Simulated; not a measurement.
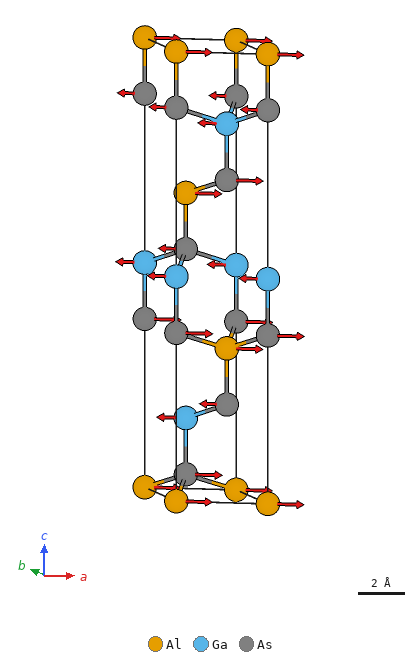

One vibrational mode of crystalline AlGaAs$_{2}$ at the zone centre. The red arrows are the displacements of the atoms (eigenvector over the root of the mass), of arbitrary overall length and sign. A ball-and-stick model of the conventional cell (3 times the calculation's cell), seen slightly off an axis. Lengths and directions refer to the drawn axes.

These are results of DFT PBE, scalar-relativistic, plane waves, PAW, not measurements.

Input file:
```yaml
crystal:
  lattice:
    - [2.0285908599, 1.171207479, 6.6239081418]
    - [-2.0285908599, 1.171207479, 6.6239081418]
    - [0.0, -2.3424149581, 6.6239081418]
  atoms:
    - { symbol: Al, position: [0.9997345872, 0.9997345872, 0.9997345872] }
    - { symbol: Ga, position: [0.5001661657, 0.5001661657, 0.5001661657] }
    - { symbol: As, position: [0.124638629, 0.124638629, 0.124638629] }
    - { symbol: As, position: [0.6254616181, 0.6254616181, 0.6254616181] }
basis:
  ecutwfc: 420
kpoints:
  mp_grid: { grid: [12, 12, 12] }
hamiltonian:
  xc: pbe
scf:
  occupations: { method: gaussian, width: 0.05 }
output:
  eigenvalues: true
phonons:
  method: fd
  supercell: [1, 1, 1]
  amplitude: 0.02
  eigenvectors: true
  dielectric: false
```

Run as
```bash
dft run input.yaml --threads 2 --pin off --max-ram 5120MiB --backend cpu --events-out ev --progress --plain --runs-dir out
```

Frequencies are those without the non-analytic (LO–TO) term.

Describe the mode and give its frequency.

Answer. This is the E mode (doubly degenerate; one member of the set is drawn) at 1.99 THz, the lowest optical level, infrared- and Raman-active by symmetry. All motion is along a; it mainly bends the Al–As, As–Ga bonds; the kinetic energy is shared as As 63 %, Ga 22 %, Al 15 %.

Time and hardware: the PBE phonon run behind this took 4.7 min on 2 threads of Intel Xeon Platinum 8488C (Sapphire Rapids), with a peak memory of 1.4 GiB. The host was shared with other jobs. The program was a development build.
